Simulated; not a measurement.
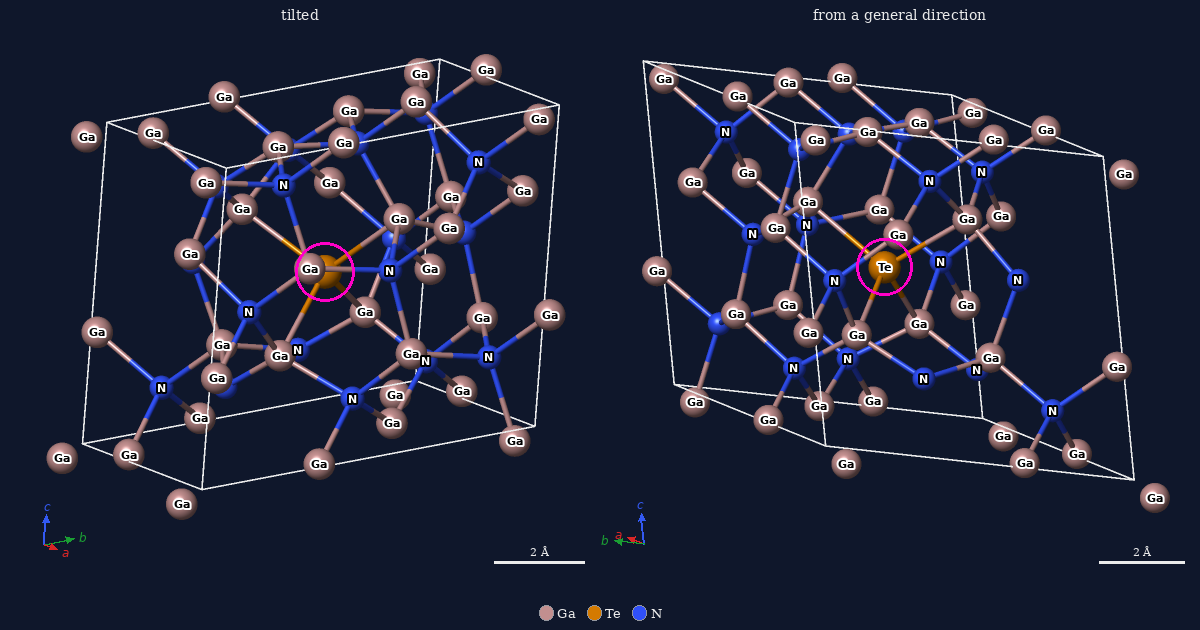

We look at a ball-and-stick model of the crystal slightly off an axis and from a general direction. Thin lines show the supercell, with boundary atoms drawn in all their periodic places. The host is GaN, in a cell of 36 sites, and the cell carries a charge of +1. A ring marks the defect's site.

Question: What kind of defect was put in?

Answer: Tellurium on a nitrogen site (a substitutional impurity). It is bonded to four Ga in a tetrahedral arrangement at about 2.4 Å.

The atoms were relaxed in the host's cell with DFT PBE, scalar-relativistic, plane waves, PAW.

Time and hardware: the PBE relaxation behind this (36 atoms in its input) took 3.8 min on 4 threads of AMD EPYC (Zen 3), with a peak memory of 1.9 GiB. The machine was shared, so the time is rough. The program was a development build.
